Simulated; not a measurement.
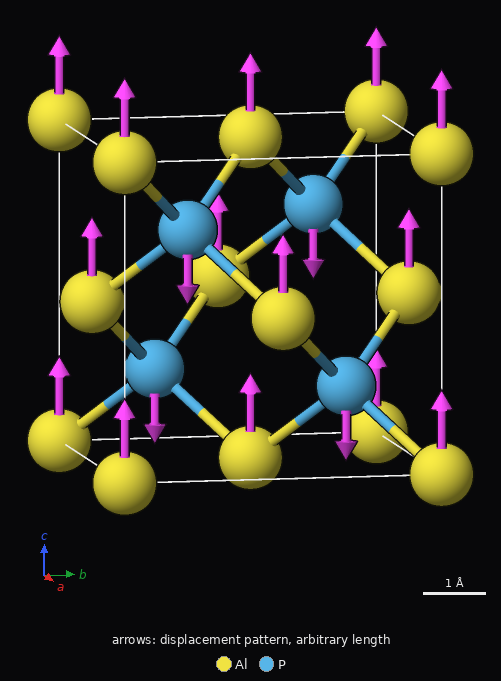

The lowest optical mode of a crystal of AlP relaxed at 12 GPa, space group F-43m (No. 216), at the zone centre. The pink arrows give the relative displacements of the atoms. The picture is a ball-and-stick view of the conventional cell (4 times the calculation's cell), seen slightly off an axis. Lengths and directions refer to the drawn axes.

Computed with DFT PBEsol, scalar-relativistic, plane waves, PAW. Settings: plane-wave cutoff 420 eV; k-point mesh 10 × 10 × 10; occupations fixed; target pressure 12 GPa; no spin polarisation.

Frequencies are those without the non-analytic (LO–TO) term.

Is the structure stable against all modes at this point?

Yes: this softest mode has a real frequency, and so have all others here. That speaks for this wave vector alone: the rest of the zone isn't judged here. This is the T₂ mode (triply degenerate; one member of the set is drawn) at 495 cm⁻¹, the only optical level, infrared- and Raman-active by symmetry. The Al sublattice moves against the P sublattice, along c; the kinetic energy is shared as Al 53 %, P 47 %. Its infrared intensity is 23 (D/Å)²/amu for the set. The value is the transverse one; the longitudinal partner lies at 546 cm⁻¹.

Run time: the PBEsol phonon run behind this needed 38 s of wall time on one thread of Intel Xeon Platinum 8259CL (Skylake/Cascade Lake), with a peak memory of 0.54 GiB. Launch command: `dft run input.yaml --threads 1 --pin off --max-ram 3072MiB --backend cpu --events-out ev --progress --plain --runs-dir out`. The host was shared, so the time is rough. The program was a development build.
